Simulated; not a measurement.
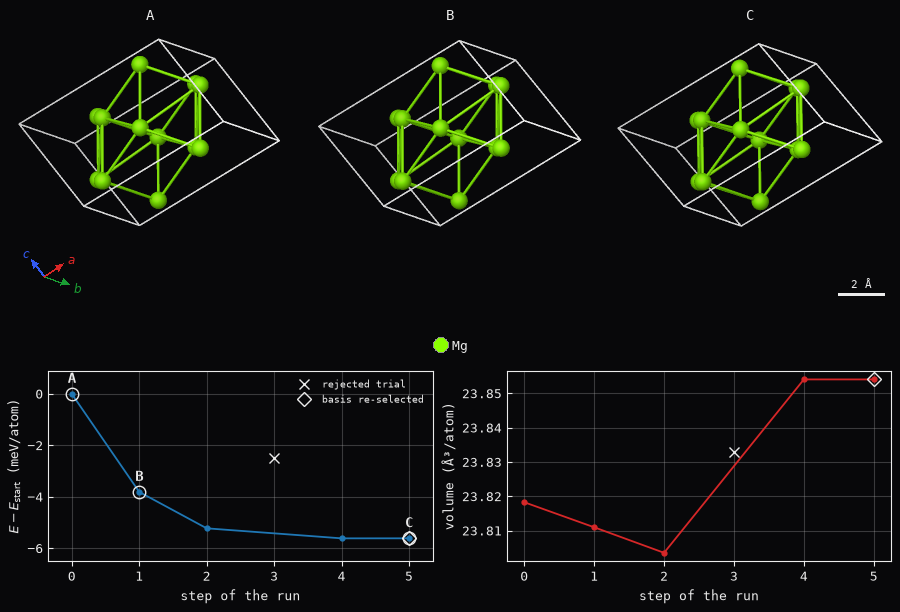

Frames of a relaxation of crystalline Mg (set up in C2/m), marked on the history of the run. The picture is a ball-and-stick view of the conventional cell (2 times the calculation's cell), seen from a free direction. Lengths and directions refer to the drawn axes.

Case: 2 of 2 Li taken out, relaxed.

All numbers below come from DFT PBE, scalar-relativistic, plane waves, PAW. Set-up: plane-wave cutoff 420 eV; k-point mesh 12 × 12 × 6; occupations gaussian; smearing width 0.1 eV; no spin polarisation; cell and atoms relaxed; force threshold 0.025 eV/Å; at most 70 steps.

> What happens along the run?

Over 3 accepted moves (5 points after the start) the energy falls by 5.6 meV per atom. The largest force component goes from 0.032 to 0.0024 eV/Å. The pressure goes from −0.04 to −0.02 GPa. The line search rejected the trial step at point 3 of the run, counted from 0. The SCF was repeated once at an unchanged geometry on a basis and grid sized afresh for the cell, which shifted the energy by less than 0.05 meV per atom at most. The largest moves relative to the cell, 0.032 Å, are those of Mg atoms. The drawn cell changes as follows: a 10.231 → 10.304 Å (+0.7 %), b 3.088 → 3.177 Å (+2.9 %), c 7.671 → 7.574 Å (−1.3 %), β 128.2° → 129.7°; the volume changes by +0.2 %. Some distances before and after: Mg–Mg 3.295 → 3.201 Å, Mg–Mg 3.088 → 3.177 Å, Mg–Mg 3.224 → 3.289 Å, Mg–Mg 3.146 → 3.082 Å. The space group stays C2/m (No. 12). Cost: 54 s on 2 threads of Arm Neoverse V2, with other jobs on the host, peak memory 0.65 GiB. Energy changes below include the shifts from bases selected anew. From step 0 to 1: energy −3.8 meV per atom. From step 1 to 5: Mg atoms move most (0.02 Å), volume +0.2 %, energy −1.8 meV per atom.
